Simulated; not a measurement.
**Run report: TiSi, single-point calculation (part 2 of 2)**

Continued. System: TiSi (slab, 28 atoms in the cell). Method: DFT PBE, scalar-relativistic, plane waves, PAW, no spin polarisation; cutoff 420 eV, 8×5×1 k-mesh, Gaussian smearing of 0.1 eV. The structure derives from an entry of the Crystallography Open Database. It belongs to a series of runs on one base structure; here: (1 0 0) slab cut from the bulk.

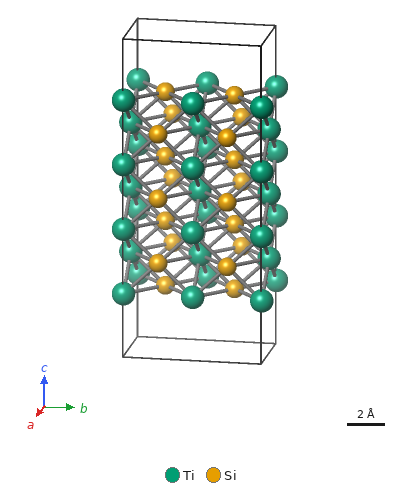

Figure 1. The structure (ball-and-stick view of the cell of the calculation, with the vacuum cut short, seen slightly off an axis). An atom can appear more than once, as a periodic image.

**The program's output, continued**
```
SCF iter   1: F=—  HF=-43905.070686 eV  |F-HF|=—  |Δ(HF+E_count)|=         —  Δρ=4.16e-3  dr2=1.39e0  ethr=1.77e-3  p=-0.000 e·Å  D=-4.60e-14 V/Å  ΔV_dip=0.00 eV  dr2_dipole=5.88e-7  V_vac-E_F(+/−)=4.10/4.10 eV  ⟨swp⟩=8.3  Hψ=9855  notcnv=0
efield: sawtooth ramp at fractional position 0.9800 (placed from the atoms, in the widest stretch of the axis that holds none; the zero of the levels goes with the place), width 0.0400; the density the first Hamiltonian is built on has a dipole p = -0.000 e·Å; the dipole correction subtracts the counter field D = -4.60e-14 V/Å, which shifts the + side's vacuum level by +0.00 eV against the − side's; the planar-averaged density in the ramp window peaks in size at 3.9e-5 e/Å³
preconditioner: auto → LDOS  [metal: Δε(μ)=0.035 eV  Ē_g=4.823 eV  σ=0.100 eV  W_gap=0.20  n_scr=144 (ndim 8)  ℏωp=13.6 eV  f_vac=0.435  D(μ)=19.20/eV (n_scr^D=122)  β→1.0]
SCF iter   2: F=—  HF=-43905.043063 eV  |F-HF|=—  |Δ(HF+E_count)|=   2.76e-2  Δρ=1.96e-3  dr2=1.55e-1  ethr=6.20e-4  p=-0.000 e·Å  D=-4.47e-6 V/Å  ΔV_dip=0.00 eV  dr2_dipole=1.28e-7  V_vac-E_F(+/−)=3.84/3.84 eV  ⟨swp⟩=2.0  Hψ=2707  notcnv=0  defer=181
SCF iter   3: F=—  HF=-43905.036629 eV  |F-HF|=—  |Δ(HF+E_count)|=   6.43e-3  Δρ=5.10e-4  dr2=5.37e-3  ethr=6.90e-5  p=-0.000 e·Å  D=-2.83e-6 V/Å  ΔV_dip=0.00 eV  dr2_dipole=5.82e-8  V_vac-E_F(+/−)=3.86/3.86 eV  ⟨swp⟩=2.0  Hψ=2593  notcnv=0  defer=181
SCF iter   4: F=—  HF=-43905.036444 eV  |F-HF|=—  |Δ(HF+E_count)|=   1.85e-4  Δρ=1.34e-4  dr2=3.41e-4  ethr=2.40e-6  p=-0.000 e·Å  D=-8.99e-7 V/Å  ΔV_dip=0.00 eV  dr2_dipole=3.82e-9  V_vac-E_F(+/−)=3.87/3.87 eV  ⟨swp⟩=3.0  Hψ=2926  notcnv=0  defer=181
SCF iter   5: F=—  HF=-43905.036481 eV  |F-HF|=—  |Δ(HF+E_count)|=   3.66e-5  Δρ=5.01e-5  dr2=4.40e-5  ethr=1.52e-7  p=-0.000 e·Å  D=-1.62e-7 V/Å  ΔV_dip=0.00 eV  dr2_dipole=1.09e-10  V_vac-E_F(+/−)=3.87/3.87 eV  ⟨swp⟩=2.8  Hψ=3593  notcnv=0  defer=181
SCF iter   6: F=—  HF=-43905.036465 eV  |F-HF|=—  |Δ(HF+E_count)|=   1.55e-5  Δρ=1.81e-5  dr2=1.13e-5  ethr=1.96e-8  p=-0.000 e·Å  D=-3.43e-8 V/Å  ΔV_dip=0.00 eV  dr2_dipole=1.04e-10  V_vac-E_F(+/−)=3.87/3.87 eV  ⟨swp⟩=2.0  Hψ=3408  notcnv=0  defer=49
SCF iter   7: F=—  HF=-43905.036466 eV  |F-HF|=—  |Δ(HF+E_count)|=   1.07e-6  Δρ=3.66e-6  dr2=3.63e-7  ethr=5.03e-9  p=0.000 e·Å  D=9.40e-9 V/Å  ΔV_dip=-0.00 eV  dr2_dipole=7.81e-12  V_vac-E_F(+/−)=3.87/3.87 eV  ⟨swp⟩=2.0  Hψ=2196  notcnv=0  defer=49
SCF iter   8: F=-43905.036466 eV  HF=-43905.036466 eV  |F-HF|=1.14e-9  |Δ(HF+E_count)|=   1.46e-7  Δρ=1.05e-6  dr2=1.24e-8  ethr=4.46e-11  p=-0.000 e·Å  D=-2.64e-10 V/Å  ΔV_dip=0.00 eV  dr2_dipole=4.72e-15  V_vac-E_F(+/−)=3.87/3.87 eV  ⟨swp⟩=24.1  Hψ=19492  notcnv=0
SCF 1 converged in 8 iterations: F = -43905.036466 eV  dr2 = 1.24e-8
  greatest PAW one-centre occupation: 0.999 electrons in one spin orbital (limit 2), on the Ti atom at site 21 (counted from 0), in its partial waves of l = 0
WARN: The output density's exchange-correlation potential varies sharply where the density is thin. Do not read a vacuum level from v_tot or v_xc, or from such a field of the output density. On a cell that repeats whose density bears no net charge and no dipole along the vacuum's axis use v_es (v_loc + v_h of the components); under efield.dipole_correction with no amplitude use v_es + v_field, which holds any external_charges[].barrier, or the levels of the report's work_function block, which leave it out; under a non-zero efield.amplitude the vacuum is tilted and has no level; on a cell that repeats and bears such a dipole with no correction it is tilted too, and efield.dipole_correction with no amplitude gives each side of its ramp a level where efield: is served; in a cell that repeats whose density bears a net charge (total_charge, or a fill off its count) it is curved and has none; of a slab under crystal.periodic whose density bears no net charge use v_es, which has a level on each side, short of where the two are joined; of another it falls or rises all the way out and has none; of a slab beside external_charges read slab_vacuum_level instead, which it has where they leave it neutral. The grid or the basis barely resolves most such structure, and the values can differ between equally converged runs; as a rule a tighter scf.convergence.dr2_threshold does not remove it. Where the density itself ripples (under the LDA too) a higher basis.ecutwfc lessens it. The files hold the spikes' plane waves up to the density's cutoff. Files: v_tot_of_output_density and the like, and their columns of v_z.tsv (output.write_potential); v_xc_of_output_density and the like, and their columns of v_comp_z.tsv (output.write_potential_components). Measured: with its Gaussian average of σ = 0.25 Å subtracted twice, the exchange-correlation potential is over 0.1 eV at 2856 of the grid points where the equally averaged density (valence and model cores) is under 1e-3 e/Å³, and 1.16 eV at the most among them, at an averaged density of 9.2e-8 e/Å³. See output.write_potential in the manual, Limitations
SCF converged after 8 iterations
Free energy (F): -43905.036466 eV
Harris-Foulkes:  -43905.036466 eV  (|F-HF|=1.14e-9)
Internal energy: -43904.941615 eV  (E = F + TS)
E sigma→0 (E₀):  -43904.989041 eV
Entropy (-TS):   -0.094851 eV (-3.388 meV/atom)
Fermi energy:    4.662887 eV
Dipole field:    D = -0.000000 V/Å  (p = -0.000000 e·Å, saw-weighted, corrected)
Work function:   Φ+ = 3.8708 eV   Φ− = 3.8708 eV
Levels:          The Fermi level and band energies are counted from a zero that moves with the ramp; work functions are not
--- Per-component energies (eV) ---
  E_band       = -3737.412009
  E_kinetic    = 4403.127260
  E_local      = -172427.172555  (includes V_loc(G=0)·N_el)
  E_nonlocal   = 476.990966
  E_hartree    = 84312.175703
  E_xc         = -2149.912689
  E_vxc        = -2379.149369  (∫ρ·V_xc dr)
  E_paw        = -21849.356811  (= ΣΔE_a)
  E_vpaw       = -2435.562835  (= ΣTr[D̂ρ^β])
  E_aug_tail   = 0.002010  (compensation charges beyond the density's cutoff)
  E_efield     = 0.000000  (sawtooth field / dipole correction)
  E_vefield    = 0.000000  (∫n·V_field dr)
  E_ewald      = 63329.204501
  E_smearing   = -0.094851  (= −TS)
  E_closure    = -0.000000  (closes the sum)
  Σ components = -43905.036466   (vs F -43905.036466, Δ=0.00e0)
--- Forces (eV/Å), atoms counted from 1 ---
  atom   1  Ti     0.00000000     0.00000000    -0.04627454
  atom   2  Ti     0.00000000     0.00000000    -0.04627454
  atom   3  Si     0.00000000     0.00000000    -0.19526693
  atom   4  Si     0.00000000     0.00000000    -0.19526693
  atom   5  Ti    -0.00000000    -0.00000000     0.68795555
  atom   6  Ti    -0.00000000    -0.00000000     0.68795555
  atom   7  Si     0.00000000     0.00000000    -0.40083333
  atom   8  Si     0.00000000     0.00000000    -0.40083333
  atom   9  Ti     0.00000000    -0.00000000    -0.17180566
  atom  10  Ti     0.00000000    -0.00000000    -0.17180566
  atom  11  Si     0.00000000     0.00000000    -0.08369043
  atom  12  Si     0.00000000     0.00000000    -0.08369043
  atom  13  Ti    -0.00000000     0.00000000     0.00000010
  atom  14  Ti    -0.00000000     0.00000000     0.00000010
  atom  15  Si    -0.00000000     0.00000000     0.00000001
  atom  16  Si     0.00000000     0.00000000     0.00000001
  atom  17  Ti    -0.00000000     0.00000000     0.17180542
  atom  18  Ti    -0.00000000     0.00000000     0.17180542
  atom  19  Si    -0.00000000    -0.00000000     0.08369025
  atom  20  Si    -0.00000000    -0.00000000     0.08369025
  atom  21  Ti     0.00000000     0.00000000    -0.68795528
  atom  22  Ti     0.00000000     0.00000000    -0.68795528
  atom  23  Si    -0.00000000     0.00000000     0.40083372
  atom  24  Si    -0.00000000     0.00000000     0.40083372
  atom  25  Ti    -0.00000000     0.00000000     0.04627435
  atom  26  Ti    -0.00000000     0.00000000     0.04627435
  atom  27  Si    -0.00000000     0.00000000     0.19526683
  atom  28  Si    -0.00000000     0.00000000     0.19526683
  max |Σ_I F_I| component: 1.37e-7 eV/Å
--- Stress (GPa, compression-positive) ---
       -4.636383       0.000000       0.000000
        0.000000      -2.406090      -0.000000
        0.000000      -0.000000       0.566117
  P = ⅓ Tr σ = -2.1588 GPa (-21.588 kbar)
--- Band table (eV; the first three rows and the last of 15) ---
  k-point 0: bands = ["-52.4112", "-52.4112", "-52.4099", "-52.4099", "-52.0087", "-52.0070", "-51.9558", "-51.9543", "-51.9155", "-51.9142", "-51.8356", "-51.8343", "-51.8341", "-51.8328", "-28.7911", "-28.7911", "-28.7883", "-28.7883", "-28.7179", "-28.7179", "-28.6911", "-28.6911", "-28.6361", "-28.6352", "-28.6331", "-28.6323", "-28.4664", "-28.4305", "-28.4271", "-28.4264", "-28.4147", "-28.3809", "-28.3749", "-28.3708", "-28.3638", "-28.3354", "-28.2932", "-28.2890", "-28.2882", "-28.2874", "-28.2738", "-28.2704", "-28.2598", "-28.2586", "-28.1716", "-28.1670", "-28.1270", "-28.1243", "-28.0504", "-28.0468", "-28.0085", "-28.0060", "-27.9774", "-27.9753", "-27.9242", "-27.9225", "-6.8714", "-6.2188", "-5.5940", "-5.2367", "-5.1016", "-4.3401", "-3.9900", "-3.3213", "-2.6247", "-2.0932", "-1.6043", "-1.4848", "-1.1173", "-0.9266", "-0.7078", "0.0029", "0.0043", "0.5617", "0.8080", "0.9262", "0.9863", "1.0535", "1.3971", "1.4200", "1.4895", "1.5193", "1.5451", "1.7333", "2.0258", "2.0939", "2.3111", "2.4405", "2.4590", "2.4699", "2.4795", "2.5589", "2.7463", "2.7746", "2.8136", "2.8564", "3.1649", "3.2446", "3.3818", "3.4645", "3.4670", "3.7430", "3.8129", "3.8720", "3.9184", "3.9374", "3.9745", "4.0547", "4.2659", "4.3288", "4.3793", "4.3799", "4.7076", "4.7228", "4.7754", "4.9805", "5.0230", "5.0427", "5.1906", "5.1943", "5.2339", "5.2815", "5.2908", "5.4508", "5.4833", "5.5461", "5.5602", "5.6146", "5.7033", "5.9248", "6.0125", "6.0346", "6.0950", "6.1582", "6.1868", "6.3420", "6.3475", "6.5164", "6.6091", "6.6287"]
  k-point 1: bands = ["-52.4110", "-52.4110", "-52.4100", "-52.4100", "-52.0085", "-52.0072", "-51.9557", "-51.9545", "-51.9154", "-51.9143", "-51.8355", "-51.8344", "-51.8340", "-51.8329", "-28.7909", "-28.7909", "-28.7886", "-28.7886", "-28.7153", "-28.7153", "-28.6937", "-28.6937", "-28.6358", "-28.6349", "-28.6334", "-28.6326", "-28.4627", "-28.4309", "-28.4301", "-28.4268", "-28.4115", "-28.3842", "-28.3745", "-28.3712", "-28.3611", "-28.3381", "-28.2927", "-28.2887", "-28.2862", "-28.2847", "-28.2735", "-28.2707", "-28.2626", "-28.2614", "-28.1711", "-28.1674", "-28.1267", "-28.1246", "-28.0500", "-28.0471", "-28.0082", "-28.0063", "-27.9772", "-27.9755", "-27.9240", "-27.9227", "-6.7804", "-6.1363", "-5.7671", "-5.2459", "-5.1672", "-4.4487", "-3.9355", "-3.3981", "-2.5815", "-2.1557", "-1.4296", "-1.2920", "-1.0301", "-0.8256", "-0.6412", "0.0756", "0.1838", "0.2514", "0.6285", "0.9056", "1.0549", "1.3657", "1.3710", "1.4416", "1.4524", "1.5685", "1.5691", "1.7628", "1.8451", "1.8929", "2.0124", "2.0494", "2.2857", "2.4506", "2.5088", "2.5878", "2.7253", "2.7404", "3.1216", "3.1629", "3.1988", "3.2695", "3.3809", "3.4940", "3.6315", "3.6720", "3.7478", "3.7799", "3.8202", "3.9816", "4.1120", "4.1657", "4.1868", "4.2846", "4.3251", "4.3632", "4.3962", "4.6233", "4.7275", "4.7998", "4.9151", "5.0908", "5.1526", "5.2293", "5.2320", "5.3431", "5.4179", "5.5084", "5.5149", "5.6051", "5.6560", "5.7559", "5.8393", "5.8640", "6.0189", "6.0524", "6.0734", "6.1406", "6.2141", "6.2337", "6.2789", "6.3371", "6.7072", "6.7191"]
  k-point 2: bands = ["-52.4107", "-52.4107", "-52.4103", "-52.4103", "-52.0081", "-52.0076", "-51.9553", "-51.9548", "-51.9151", "-51.9146", "-51.8351", "-51.8347", "-51.8337", "-51.8332", "-28.7902", "-28.7902", "-28.7893", "-28.7893", "-28.7086", "-28.7086", "-28.7003", "-28.7003", "-28.6351", "-28.6342", "-28.6342", "-28.6333", "-28.4529", "-28.4407", "-28.4291", "-28.4278", "-28.4030", "-28.3926", "-28.3735", "-28.3722", "-28.3540", "-28.3452", "-28.2914", "-28.2900", "-28.2789", "-28.2775", "-28.2727", "-28.2716", "-28.2699", "-28.2686", "-28.1700", "-28.1686", "-28.1261", "-28.1252", "-28.0491", "-28.0480", "-28.0076", "-28.0069", "-27.9767", "-27.9761", "-27.9236", "-27.9231", "-6.5214", "-6.1452", "-5.9035", "-5.5708", "-4.9731", "-4.7026", "-3.7856", "-3.5823", "-2.4628", "-2.3022", "-1.2727", "-1.0453", "-0.7714", "-0.5101", "-0.3482", "0.0381", "0.2838", "0.5055", "0.5903", "0.7517", "0.8181", "0.9239", "1.0925", "1.3502", "1.4261", "1.5723", "1.5894", "1.6059", "1.6187", "1.7552", "1.8177", "2.0072", "2.5825", "2.6658", "2.6705", "2.7897", "2.8081", "2.8242", "3.0920", "3.1476", "3.2224", "3.3464", "3.3810", "3.4601", "3.4721", "3.5722", "3.5785", "3.6271", "3.7009", "3.8270", "3.8603", "4.2864", "4.3082", "4.3610", "4.3665", "4.3998", "4.4588", "4.4697", "4.7309", "4.8122", "4.8682", "4.9239", "4.9409", "5.1822", "5.1975", "5.5337", "5.5434", "5.5710", "5.6011", "5.6790", "5.7383", "5.8544", "5.8756", "5.9492", "6.0399", "6.0450", "6.2027", "6.2274", "6.2471", "6.2653", "6.2716", "6.4875", "6.5291", "6.5316"]
  k-point 14: bands = ["-52.4085", "-52.4085", "-52.4082", "-52.4082", "-51.9650", "-51.9646", "-51.9458", "-51.9454", "-51.9443", "-51.9439", "-51.8477", "-51.8477", "-51.8473", "-51.8473", "-28.8109", "-28.8104", "-28.8099", "-28.8093", "-28.7046", "-28.7046", "-28.6968", "-28.6968", "-28.6474", "-28.6461", "-28.6456", "-28.6444", "-28.4759", "-28.4740", "-28.4534", "-28.4515", "-28.3983", "-28.3938", "-28.3903", "-28.3885", "-28.3838", "-28.3808", "-28.3075", "-28.3063", "-28.2927", "-28.2926", "-28.2875", "-28.2855", "-28.2829", "-28.2825", "-28.1410", "-28.1399", "-28.1143", "-28.1135", "-27.9873", "-27.9866", "-27.9721", "-27.9714", "-27.9374", "-27.9369", "-27.9208", "-27.9202", "-4.6223", "-4.5995", "-4.3769", "-4.3516", "-4.1009", "-4.0219", "-3.9340", "-3.8386", "-3.4427", "-3.4241", "-3.0925", "-2.9404", "-2.7102", "-2.6999", "-0.8398", "-0.4415", "-0.3754", "-0.0924", "0.2942", "0.5454", "0.9639", "1.0212", "1.0577", "1.2065", "1.2506", "1.5858", "1.5926", "1.5933", "1.6328", "1.7771", "1.8090", "1.8431", "1.9302", "2.0035", "2.2201", "2.2816", "2.3675", "2.5410", "2.9208", "2.9775", "3.3318", "3.6105", "3.6592", "3.6840", "3.7225", "3.7739", "3.8731", "3.8820", "4.1360", "4.2023", "4.2869", "4.3051", "4.3619", "4.3849", "4.5596", "4.8110", "4.8396", "4.8563", "5.2228", "5.2477", "5.3124", "5.3345", "5.3704", "5.4451", "5.4824", "5.5914", "5.6727", "5.7413", "5.7462", "5.8365", "5.9205", "6.0071", "6.0343", "6.0444", "6.0461", "6.0768", "6.1815", "6.2268", "6.2762", "6.3689", "6.3923", "6.4206", "6.4719", "6.4837"]
```

**Summary**

| quantity | value |
| --- | --- |
| outcome | converged |
| electrons treated | 224 |
| free energy | −43905.0365 eV |
| work function, top face | 3.87 eV |
| work function, bottom face | 3.87 eV |
| Fermi energy | 4.663 eV |
| gap on the k-point mesh | none (metallic) |
| work function (upper face) | 3.87 eV |
| largest force (length of the vector) | 0.688 eV/Å |
| hardware | 4 threads of Arm Neoverse V2, 24 GiB of memory available, shared host |
| wall time | 94 s (CPU time 6.2 min) |
| peak memory | 3 GiB |

The program warns: the structure was made exactly symmetric; the exchange-correlation potential is rough where the density is thin.
